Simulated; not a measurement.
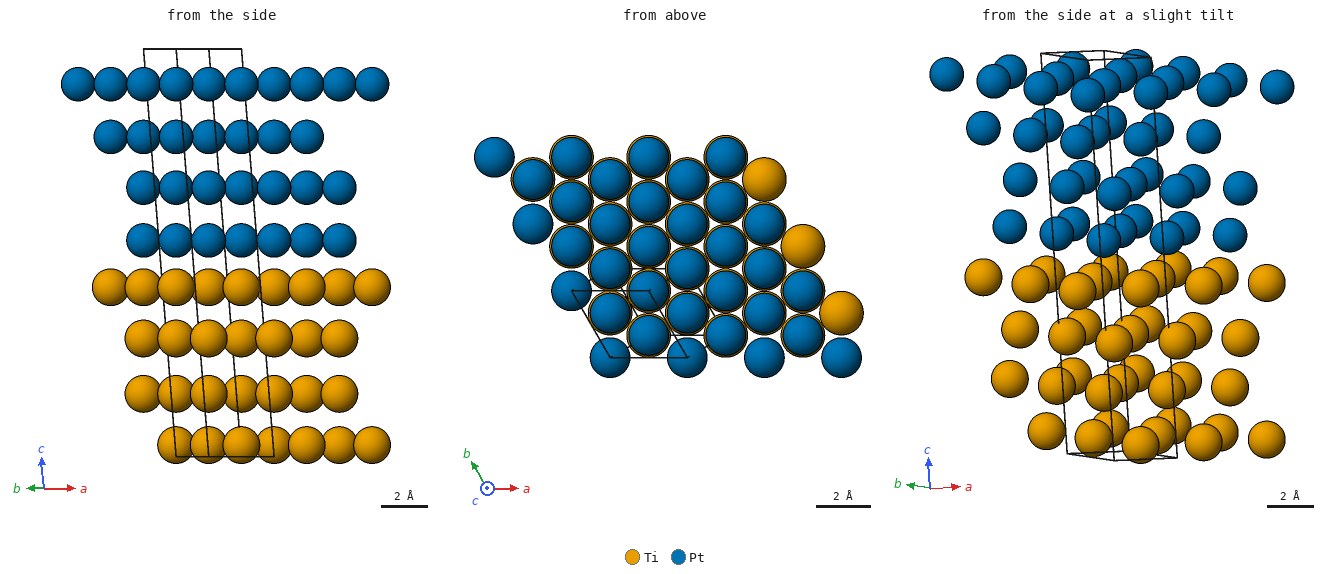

A spheres-only picture of a periodic stack of two materials, seen from the side, from above and from the side at a slight tilt; the box is the simulation cell in a reduced setting, and 3×3 cells are drawn in the plane (a layer on the cell's face shows at both ends).

**Describe the two parts of the stack.**

Ti (1 1 1) (Fm-3m, 4 atoms) and Pt (1 1 1) (Fm-3m, 4 atoms).

**Give the in-plane cell and the period of the stack.**

The in-plane vectors are 2.87 and 2.87 Å long, those of Ti, to which Pt is strained; the stack repeats after 17.9 Å.

The atoms and the stacking vector were relaxed with the program, DFT PBEsol, scalar-relativistic, plane waves, PAW, the in-plane cell held. The two parents, named as they started, are listed structures, not always the stable forms, and thin layers can change their stacking on relaxation.

The PBEsol cell relaxation behind this (8 atoms in its input) took 3.5 min of wall time on one thread (processor not recorded). The program was a development build.
